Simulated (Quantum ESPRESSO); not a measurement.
# Geometry relaxation, with input and output: CuO (part 2 of 3)

The same run, continued: CuO (P1, 4 atoms in the cell); Kohn-Sham DFT of a periodic cell, revPBE, SG15 PBE 1.2, spin-polarised (Quantum ESPRESSO 7.5); cutoff 1238.12 eV, 4×4×2 k-mesh, methfessel-paxton of 0.2 eV, collinear spins. The structure derives from an entry of the Crystallography Open Database.

Geometry of the input (Å; fractional positions):
```
2.3418  -1.7113  0.0000
2.3418  1.7113  0.0000
-0.8500  0.0000  5.0579
Cu 0.4828  0.0074  0.5099
Cu -0.0085  0.5152  -0.0030
O  0.4270  0.5897  0.7504
O  0.5778  0.4359  0.2513
```

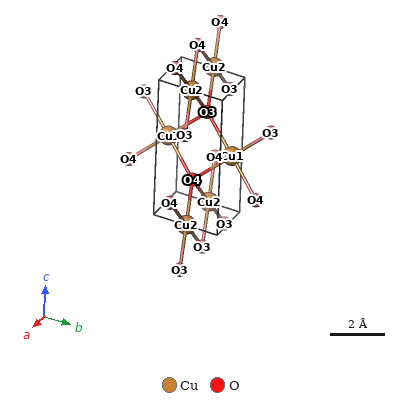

**Figure 1.** The geometry at step 6 of the log (ball-and-stick view of the cell of the calculation, seen slightly off an axis; neighbours outside the cell are drawn fainter; atoms are numbered from 1 in the order of the input).

Output, continued
```
   -99.7630 -99.7625 -57.4052 -57.4050 -57.3267 -57.3258 -56.8640 -56.8637
    -6.0640  -6.0604   6.3853   6.3890   7.0678   7.0753   7.8927   7.8950
    10.2506  10.2527  10.4970  10.4976  10.9643  10.9654  11.2711  11.2811
    12.2657  12.2686  18.7056  18.7071  22.7517  22.7537  25.4176  25.4269
    27.6510  27.6589  32.0091  32.0199  35.4123

          k =-0.6193 0.0000-0.1041 (  4010 PWs)   bands (ev):

   -99.7624 -99.7618 -57.4120 -57.4079 -57.3301 -57.3242 -56.8687 -56.8659
    -5.9326  -5.5684   5.3721   6.6791   6.7889   7.3057   8.0188   8.9220
     9.6648  10.1444  10.5120  10.5365  10.6659  10.6773  11.0252  11.6099
    12.0922  13.7513  16.1746  20.1592  21.3989  22.9063  24.4489  25.4176
    26.9331  27.7072  30.4429  30.9592  31.4549

          k =-0.6193 0.0000-0.3908 (  4000 PWs)   bands (ev):

   -99.7623 -99.7619 -57.4101 -57.4099 -57.3276 -57.3267 -56.8675 -56.8671
    -5.7591  -5.7554   6.2432   6.2449   7.1452   7.1484   7.6476   7.6594
    10.1187  10.1236  10.5394  10.5404  11.1379  11.1403  11.4982  11.4993
    12.2530  12.2572  18.0693  18.0743  21.9572  21.9626  25.9776  25.9860
    28.7677  28.7854  29.3633  29.3680  32.4176

          k =-0.1548 0.2119-0.0260 (  4009 PWs)   bands (ev):

   -99.7634 -99.7628 -57.4053 -57.3996 -57.3283 -57.3232 -56.8642 -56.8587
    -6.8309  -5.7462   5.1736   6.9718   7.0374   7.5009   8.8208   9.1368
     9.9254  10.1305  10.4064  10.5708  10.6039  10.9476  10.9674  11.1680
    12.6290  13.3074  16.4741  19.5598  21.1398  22.9938  26.3614  27.4596
    29.1048  30.2394  31.5450  32.1616  34.0732

          k =-0.1548 0.2119 0.2607 (  4017 PWs)   bands (ev):

   -99.7633 -99.7629 -57.4054 -57.3995 -57.3260 -57.3256 -56.8642 -56.8587
    -6.4048  -6.2558   6.1015   6.8179   7.3121   7.4699   7.7984   9.0423
     9.9350  10.1318  10.4113  10.4624  10.7408  10.9296  11.1667  11.3204
    11.8487  13.1769  17.6991  18.2608  23.4122  23.5075  25.0269  26.5109
    28.9337  30.3085  31.1729  32.6627  33.7113

          k = 0.3096-0.4237 0.0520 (  4028 PWs)   bands (ev):

   -99.7630 -99.7625 -57.4106 -57.3996 -57.3263 -57.3261 -56.8691 -56.8586
    -6.4236  -5.6323   5.5237   5.7715   7.0288   7.5093   8.2318   8.4439
    10.2310  10.2708  10.4870  10.5232  10.7647  11.1987  11.2709  11.3951
    12.7373  12.9639  17.6308  19.2391  19.7890  24.0831  24.2622  25.7687
    28.3287  29.6780  32.5405  33.7986  35.1868

          k = 0.3096-0.4237 0.3388 (  4010 PWs)   bands (ev):

   -99.7630 -99.7625 -57.4109 -57.3995 -57.3263 -57.3261 -56.8691 -56.8586
    -6.1834  -5.9148   5.5542   6.5403   6.6340   7.1799   8.2276   9.6112
     9.6402  10.0942  10.4327  10.4559  10.5915  10.6617  11.0541  11.2160
    12.6548  13.4210  17.9874  19.4858  20.8937  21.5401  25.9568  27.3867
    27.6775  29.5258  31.3677  31.4574  34.0750

          k = 0.1548-0.6356 0.0260 (  4003 PWs)   bands (ev):

   -99.7627 -99.7622 -57.4107 -57.4043 -57.3288 -57.3247 -56.8685 -56.8627
    -6.1904  -5.5999   5.7537   6.2178   7.1903   7.2602   7.5975   8.4250
    10.2720  10.3686  10.4086  10.4978  10.7985  10.8749  11.1025  11.5842
    11.8259  13.4101  18.0743  19.0681  21.2510  22.5602  24.5166  25.5801
    26.9601  29.3166  31.3016  32.3799  33.3235

          k = 0.1548-0.6356 0.3127 (  4009 PWs)   bands (ev):

   -99.7627 -99.7622 -57.4105 -57.4045 -57.3270 -57.3264 -56.8683 -56.8628
    -5.9896  -5.8259   6.0175   6.6035   6.8315   7.0306   7.6840   8.4677
    10.2235  10.2495  10.3990  10.5618  10.6294  10.8916  11.1403  11.3927
    12.3224  12.7493  18.2244  19.0721  21.9629  22.1726  25.6138  26.2066
    27.0251  28.5235  30.2024  31.8420  32.6132

 ------ SPIN DOWN ----------

          k = 0.0000 0.0000 0.0000 (  4029 PWs)   bands (ev):

   -99.6816 -99.6807 -57.2635 -57.2623 -57.2140 -57.2062 -56.8116 -56.8108
    -7.1258  -5.7793   4.6550   7.2294   7.6599   9.5353   9.6411   9.6534
     9.7998   9.8976  10.2005  10.2995  10.4843  10.6413  10.7263  11.2088
    13.0703  13.7809  14.6715  19.0361  21.0270  26.5764  28.5264  29.1955
    29.5601  30.0223  31.0723  31.7560  33.4511

          k = 0.0000 0.0000-0.2867 (  4024 PWs)   bands (ev):

   -99.6814 -99.6809 -57.2629 -57.2628 -57.2107 -57.2097 -56.8115 -56.8110
    -6.5196  -6.5171   6.7496   6.7560   7.6062   7.6100   8.8307   8.8325
    10.0722  10.0791  10.4932  10.4945  10.6571  10.6591  11.3295  11.3382
    13.0815  13.0830  16.8413  16.8470  24.7197  24.7237  27.4260  27.4502
    30.0408  30.0584  31.4093  31.4454  34.0340

          k = 0.1548 0.2119 0.0260 (  4009 PWs)   bands (ev):

   -99.6811 -99.6804 -57.2688 -57.2628 -57.2133 -57.2076 -56.8160 -56.8113
    -6.7598  -5.6678   5.2417   7.0210   7.1137   7.6248   8.8678   9.2446
     9.9779  10.1966  10.4665  10.6433  10.6633  11.0226  11.0375  11.2304
    12.7971  13.4469  16.5178  19.6005  21.1642  23.0061  26.3886  27.4676
    29.1216  30.2547  31.5547  32.1716  34.0862

          k = 0.1548 0.2119-0.2607 (  4017 PWs)   bands (ev):

   -99.6811 -99.6805 -57.2689 -57.2627 -57.2109 -57.2099 -56.8160 -56.8113
    -6.3304  -6.1818   6.1883   6.8721   7.4094   7.5538   7.8661   9.0953
    10.0014  10.1995  10.4871  10.5289  10.7983  10.9934  11.2322  11.3940
    11.9994  13.3272  17.7559  18.3125  23.4257  23.5152  25.0486  26.5318
    28.9553  30.3269  31.1863  32.6729  33.7249

          k =-0.3096-0.4237-0.0520 (  4028 PWs)   bands (ev):

   -99.6807 -99.6802 -57.2748 -57.2628 -57.2109 -57.2102 -56.8209 -56.8112
    -6.3487  -5.5519   5.5606   5.8448   7.0715   7.6335   8.3727   8.4947
    10.2919  10.3206  10.5504  10.5862  10.8186  11.2650  11.3337  11.4711
    12.9193  13.1181  17.6425  19.2572  19.8342  24.1180  24.2770  25.8018
    28.3420  29.6898  32.5544  33.8105  35.2170

          k =-0.3096-0.4237-0.3388 (  4010 PWs)   bands (ev):

   -99.6807 -99.6802 -57.2751 -57.2627 -57.2110 -57.2100 -56.8209 -56.8111
    -6.1056  -5.8379   5.6000   6.6345   6.6720   7.2831   8.3222   9.6637
     9.7120  10.1679  10.4908  10.5416  10.6505  10.7265  11.1519  11.2785
    12.7961  13.5737  18.0032  19.5200  20.9124  21.5842  25.9686  27.4039
    27.7060  29.5413  31.3834  31.4874  34.0831

          k = 0.3096 0.0000 0.0520 (  3995 PWs)   bands (ev):

   -99.6808 -99.6801 -57.2693 -57.2676 -57.2142 -57.2071 -56.8163 -56.8145
    -6.5349  -5.6351   5.6643   6.9964   7.3443   7.6054   7.8101   9.1967
    10.1714  10.1958  10.4284  10.5799  10.5999  11.0146  11.0808  11.5451
    12.4292  13.2636  16.8583  19.7321  21.8354  22.7271  26.1267  27.9977
    28.4977  28.5582  30.3251  30.5476  32.3635

          k = 0.3096 0.0000-0.2347 (  4008 PWs)   bands (ev):

   -99.6808 -99.6802 -57.2696 -57.2672 -57.2112 -57.2102 -56.8160 -56.8148
    -6.2012  -6.0239   6.3311   6.4304   7.5159   7.7852   8.2467   8.6543
    10.1357  10.2049  10.3522  10.4988  10.9221  10.9235  11.1071  11.1717
    12.1030  12.8809  18.0037  18.3662  23.2768  24.8889  25.2485  26.2261
    28.5691  28.9545  29.8397  30.3400  32.2857

          k =-0.1548-0.6356-0.0260 (  4003 PWs)   bands (ev):

   -99.6804 -99.6798 -57.2749 -57.2680 -57.2129 -57.2087 -56.8203 -56.8153
    -6.1141  -5.5181   5.7862   6.2942   7.2606   7.3468   7.6696   8.5261
    10.3302  10.4411  10.4726  10.5524  10.8522  10.9407  11.1744  11.6667
    11.9911  13.5863  18.0909  19.0906  21.2733  22.5728  24.5329  25.6080
    26.9723  29.3559  31.3293  32.3972  33.3386

          k =-0.1548-0.6356-0.3127 (  4009 PWs)   bands (ev):

   -99.6804 -99.6798 -57.2747 -57.2683 -57.2112 -57.2104 -56.8201 -56.8154
    -5.9107  -5.7472   6.0639   6.6602   6.9000   7.1374   7.7496   8.5365
    10.2931  10.3308  10.4668  10.6146  10.7169  10.9650  11.1995  11.4628
    12.4692  12.9242  18.2395  19.0988  21.9897  22.1891  25.6266  26.2248
    27.0585  28.5375  30.2324  31.8699  32.6364

          k = 0.0000-0.4237 0.0000 (  4028 PWs)   bands (ev):

   -99.6807 -99.6801 -57.2700 -57.2675 -57.2114 -57.2099 -56.8166 -56.8154
    -6.3694  -5.5522   5.8687   6.7064   7.0027   7.1466   7.4299   9.0071
    10.2352  10.4923  10.5564  10.6200  10.8503  10.9110  11.1743  11.2823
    12.1102  13.6160  18.2494  19.0756  22.4336  22.7167  23.5082  26.0308
    26.4925  29.5406  33.4442  34.6848  34.7559

          k = 0.0000-0.4237-0.2867 (  4014 PWs)   bands (ev):

   -99.6807 -99.6801 -57.2689 -57.2687 -57.2111 -57.2101 -56.8162 -56.8158
    -5.9867  -5.9836   6.4742   6.4779   7.1197   7.1264   7.9550   7.9572
    10.3281  10.3303  10.5624  10.5631  11.0326  11.0336  11.3426  11.3527
    12.4179  12.4209  18.7512  18.7528  22.7652  22.7671  25.4380  25.4474
    27.6811  27.6888  32.0257  32.0365  35.4268

          k =-0.6193 0.0000-0.1041 (  4010 PWs)   bands (ev):

   -99.6801 -99.6795 -57.2763 -57.2721 -57.2140 -57.2079 -56.8209 -56.8181
    -5.8543  -5.4853   5.3934   6.7500   6.8584   7.4498   8.0576   9.0021
     9.7184  10.2263  10.5662  10.5841  10.7329  10.7421  11.2057  11.6663
    12.2045  13.9325  16.1694  20.1753  21.4014  22.9279  24.4593  25.4339
    26.9527  27.7228  30.4847  31.0055  31.4887

          k =-0.6193 0.0000-0.3908 (  4000 PWs)   bands (ev):

   -99.6801 -99.6795 -57.2743 -57.2741 -57.2114 -57.2105 -56.8197 -56.8193
    -5.6784  -5.6750   6.2722   6.2740   7.2367   7.2409   7.7432   7.7559
    10.1797  10.1846  10.5923  10.5933  11.2008  11.2031  11.5681  11.5694
    12.4439  12.4482  18.0735  18.0783  21.9748  21.9803  26.0013  26.0101
    28.7949  28.8117  29.3881  29.3934  32.4322

          k =-0.1548 0.2119-0.0260 (  4009 PWs)   bands (ev):

   -99.6812 -99.6804 -57.2687 -57.2629 -57.2133 -57.2076 -56.8164 -56.8109
    -6.7599  -5.6677   5.2416   7.0204   7.1139   7.6238   8.8690   9.2451
     9.9782  10.1960  10.4666  10.6431  10.6638  11.0236  11.0365  11.2303
    12.7976  13.4467  16.5178  19.5993  21.1637  23.0062  26.3897  27.4714
    29.1202  30.2510  31.5538  32.1717  34.0866

          k =-0.1548 0.2119 0.2607 (  4017 PWs)   bands (ev):

   -99.6811 -99.6805 -57.2688 -57.2628 -57.2109 -57.2099 -56.8164 -56.8108
    -6.3307  -6.1815   6.1884   6.8728   7.4097   7.5538   7.8648   9.0952
    10.0007  10.2002  10.4872  10.5285  10.7985  10.9938  11.2336  11.3926
    11.9991  13.3277  17.7547  18.3135  23.4266  23.5172  25.0477  26.5316
    28.9559  30.3223  31.1835  32.6726  33.7223

          k = 0.3096-0.4237 0.0520 (  4028 PWs)   bands (ev):

   -99.6808 -99.6801 -57.2747 -57.2629 -57.2112 -57.2100 -56.8213 -56.8107
    -6.3489  -5.5518   5.5597   5.8448   7.0714   7.6330   8.3733   8.4957
    10.2915  10.3202  10.5512  10.5858  10.8193  11.2647  11.3348  11.4707
    12.9205  13.1177  17.6395  19.2574  19.8343  24.1188  24.2776  25.8041
    28.3415  29.6861  32.5518  33.8129  35.2122

          k = 0.3096-0.4237 0.3388 (  4010 PWs)   bands (ev):

   -99.6808 -99.6801 -57.2749 -57.2628 -57.2112 -57.2099 -56.8213 -56.8107
    -6.1059  -5.8377   5.6018   6.6309   6.6730   7.2833   8.3222   9.6646
     9.7105  10.1691  10.4907  10.5417  10.6508  10.7262  11.1517  11.2787
    12.7954  13.5746  18.0029  19.5207  20.9135  21.5840  25.9704  27.4036
    27.7097  29.5348  31.3804  31.4790  34.0865

          k = 0.1548-0.6356 0.0260 (  4003 PWs)   bands (ev):

   -99.6804 -99.6798 -57.2747 -57.2681 -57.2130 -57.2086 -56.8207 -56.8148
    -6.1141  -5.5180   5.7859   6.2939   7.2596   7.3489   7.6689   8.5264
    10.3301  10.4410  10.4727  10.5527  10.8526  10.9401  11.1749  11.6670
    11.9907  13.5870  18.0901  19.0893  21.2743  22.5742  24.5321  25.6046
    26.9770  29.3538  31.3296  32.3990  33.3384

          k = 0.1548-0.6356 0.3127 (  4009 PWs)   bands (ev):

   -99.6804 -99.6798 -57.2746 -57.2684 -57.2114 -57.2102 -56.8205 -56.8150
    -5.9109  -5.7470   6.0654   6.6602   6.9002   7.1346   7.7489   8.5384
    10.2934  10.3307  10.4656  10.6149  10.7181  10.9648  11.1997  11.4627
    12.4681  12.9251  18.2381  19.0991  21.9903  22.1921  25.6272  26.2281
    27.0505  28.5396  30.2280  31.8690  32.6341

     the Fermi energy is    12.7754 ev

!    total energy              =    -794.37846551 Ry
     estimated scf accuracy    <          1.3E-10 Ry
     smearing contrib. (-TS)   =      -0.00036939 Ry
     internal energy E=F+TS    =    -794.37809612 Ry

     total magnetization       =     0.25 Bohr mag/cell
     absolute magnetization    =     0.26 Bohr mag/cell

     convergence has been achieved in  11 iterations

     Forces acting on atoms (cartesian axes, Ry/au):

     atom    1 type  1   force =     0.00013146   -0.00006772   -0.00010283
     atom    2 type  1   force =     0.00005102   -0.00003222    0.00013310
     atom    3 type  2   force =    -0.00015028    0.00009912   -0.00000681
     atom    4 type  2   force =    -0.00003221    0.00000082   -0.00002345

     Total force =     0.000296     Total SCF correction =     0.000042
     SCF correction compared to forces is large: reduce conv_thr to get better values

     Damped Dynamics: convergence achieved in  11 steps

     End of damped dynamics calculation

     Final energy =    -794.3784655109 Ry

Begin final coordinates
     new unit-cell volume =    273.57691 a.u.^3 (    40.53991 Ang^3 )
     density =      6.51642 g/cm^3

CELL_PARAMETERS (angstrom)
   2.341850000  -1.711300000   0.000000000
   2.341850000   1.711300000   0.000000000
  -0.850027427   0.000000000   5.057869395

ATOMIC_POSITIONS (crystal)
Cu               0.4931494832        0.0124484711        0.5019733507
Cu              -0.0049834243        0.5120670204        0.0020785524
O                0.4252685860        0.5822733628        0.7522872238
O                0.5656583551        0.4414421458        0.2522798732
End final coordinates

=------------------------------------------------------------------------------=
   JOB DONE.
=------------------------------------------------------------------------------=
```

Trajectory as extended XYZ (Å, eV, eV/Å), 12 frames, from step=0 to step=11
```
4
Lattice="2.3418 -1.7113 0.0000 2.3418 1.7113 0.0000 -0.8500 0.0000 5.0579" Properties=species:S:1:pos:R:3:forces:R:3 step=0 energy=-10808.01635
Cu    0.7145   -0.8136    2.5792    0.6132   0.1253  -0.9398
Cu    1.1892    0.8961   -0.0152    0.2540  -0.3150   0.5855
O     1.7431    0.2785    3.7955   -0.5139  -0.0199   0.2578
O     2.1604   -0.2427    1.2709   -0.3533   0.2095   0.0964
4
Lattice="2.3418 -1.7113 0.0000 2.3418 1.7113 0.0000 -0.8500 0.0000 5.0579" Properties=species:S:1:pos:R:3:forces:R:3 step=1 energy=-10808.03484
Cu    0.7200   -0.8124    2.5708    0.4921   0.0796  -0.7501
Cu    1.1915    0.8932   -0.0100    0.1738  -0.2392   0.4696
O     1.7385    0.2784    3.7979   -0.3811  -0.0263   0.1945
O     2.1572   -0.2408    1.2717   -0.2848   0.1859   0.0860
4
Lattice="2.3418 -1.7113 0.0000 2.3418 1.7113 0.0000 -0.8500 0.0000 5.0579" Properties=species:S:1:pos:R:3:forces:R:3 step=2 energy=-10808.06362
Cu    0.7353   -0.8108    2.5476    0.2038  -0.0105  -0.2439
Cu    1.1958    0.8863    0.0046   -0.0121  -0.0507   0.1501
O     1.7278    0.2772    3.8034   -0.0993  -0.0496   0.0581
O     2.1483   -0.2344    1.2747   -0.0923   0.1108   0.0356
4
Lattice="2.3418 -1.7113 0.0000 2.3418 1.7113 0.0000 -0.8500 0.0000 5.0579" Properties=species:S:1:pos:R:3:forces:R:3 step=3 energy=-10808.06250
Cu    0.7564   -0.8113    2.5204   -0.1173  -0.0863   0.3509
Cu    1.1960    0.8801    0.0216   -0.1618   0.1311  -0.2274
O     1.7169    0.2728    3.8097    0.1262  -0.0590  -0.0666
O     2.1378   -0.2233    1.2788    0.1529   0.0142  -0.0569
4
Lattice="2.3418 -1.7113 0.0000 2.3418 1.7113 0.0000 -0.8500 0.0000 5.0579" Properties=species:S:1:pos:R:3:forces:R:3 step=4 energy=-10808.06652
Cu    0.7529   -0.8120    2.5269   -0.0521  -0.0682   0.2123
Cu    1.1944    0.8821    0.0174   -0.1066   0.0749  -0.1333
O     1.7194    0.2728    3.8083    0.0732  -0.0433  -0.0450
O     2.1405   -0.2245    1.2777    0.0856   0.0366  -0.0340
4
Lattice="2.3418 -1.7113 0.0000 2.3418 1.7113 0.0000 -0.8500 0.0000 5.0579" Properties=species:S:1:pos:R:3:forces:R:3 step=5 energy=-10808.06876
Cu    0.7482   -0.8142    2.5377    0.0485  -0.0352  -0.0123
Cu    1.1912    0.8851    0.0107   -0.0156  -0.0126   0.0140
O     1.7231    0.2721    3.8059   -0.0181  -0.0155  -0.0035
O     2.1446   -0.2247    1.2760   -0.0148   0.0633   0.0018
4
Lattice="2.3418 -1.7113 0.0000 2.3418 1.7113 0.0000 -0.8500 0.0000 5.0579" Properties=species:S:1:pos:R:3:forces:R:3 step=6 energy=-10808.06885
Cu    0.7488   -0.8145    2.5374    0.0428  -0.0349  -0.0040
Cu    1.1911    0.8850    0.0110   -0.0182  -0.0085   0.0077
O     1.7229    0.2719    3.8059   -0.0141  -0.0156  -0.0045
O     2.1444   -0.2241    1.2761   -0.0105   0.0590   0.0009
4
Lattice="2.3418 -1.7113 0.0000 2.3418 1.7113 0.0000 -0.8500 0.0000 5.0579" Properties=species:S:1:pos:R:3:forces:R:3 step=7 energy=-10808.06925
Cu    0.7517   -0.8166    2.5369    0.0228  -0.0283   0.0152
Cu    1.1898    0.8845    0.0115   -0.0211   0.0033  -0.0093
O     1.7219    0.2708    3.8058   -0.0039  -0.0118  -0.0050
O     2.1438   -0.2204    1.2762    0.0022   0.0368  -0.0009
4
Lattice="2.3418 -1.7113 0.0000 2.3418 1.7113 0.0000 -0.8500 0.0000 5.0579" Properties=species:S:1:pos:R:3:forces:R:3 step=8 energy=-10808.06957
Cu    0.7565   -0.8209    2.5375   -0.0016  -0.0119   0.0217
Cu    1.1870    0.8842    0.0116   -0.0141   0.0119  -0.0189
O     1.7205    0.2687    3.8053    0.0029  -0.0012  -0.0022
O     2.1432   -0.2138    1.2761    0.0128   0.0013  -0.0006
4
Lattice="2.3418 -1.7113 0.0000 2.3418 1.7113 0.0000 -0.8500 0.0000 5.0579" Properties=species:S:1:pos:R:3:forces:R:3 step=9 energy=-10808.06949
Cu    0.7600   -0.8257    2.5406   -0.0014   0.0124  -0.0257
Cu    1.1833    0.8850    0.0096    0.0194  -0.0086   0.0192
O     1.7198    0.2669    3.8044   -0.0128   0.0153   0.0052
O     2.1441   -0.2079    1.2759   -0.0052  -0.0191   0.0013
4
Lattice="2.3418 -1.7113 0.0000 2.3418 1.7113 0.0000 -0.8500 0.0000 5.0579" Properties=species:S:1:pos:R:3:forces:R:3 step=10 energy=-10808.06957
Cu    0.7590   -0.8246    2.5401    0.0019   0.0077  -0.0196
Cu    1.1842    0.8850    0.0098    0.0138  -0.0069   0.0155
O     1.7200    0.2676    3.8046   -0.0110   0.0110   0.0034
O     2.1441   -0.2096    1.2759   -0.0047  -0.0118   0.0008
4
Lattice="2.3418 -1.7113 0.0000 2.3418 1.7113 0.0000 -0.8500 0.0000 5.0579" Properties=species:S:1:pos:R:3:forces:R:3 step=11 energy=-10808.06963
Cu    0.7573   -0.8226    2.5389    0.0034  -0.0017  -0.0026
Cu    1.1857    0.8848    0.0105    0.0013  -0.0008   0.0034
O     1.7200    0.2687    3.8050   -0.0039   0.0025  -0.0002
O     2.1440   -0.2126    1.2760   -0.0008   0.0000  -0.0006
```

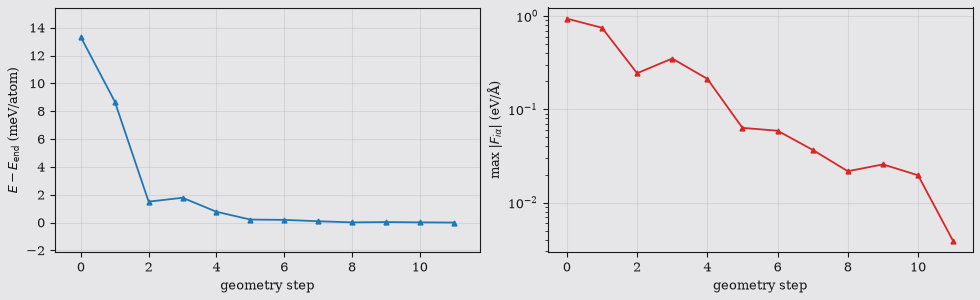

**Figure 2.** Progress of the relaxation, step by step (steps are counted from 0).

Cost: the revPBE relaxation behind this (4 atoms in its input) took 9.3 min of wall time on one thread of Intel Xeon 6985P-C (Granite Rapids). The command was `OMP_NUM_THREADS=1 pw.x -in pw.in > pw.out`. The host was shared, so the time is rough.
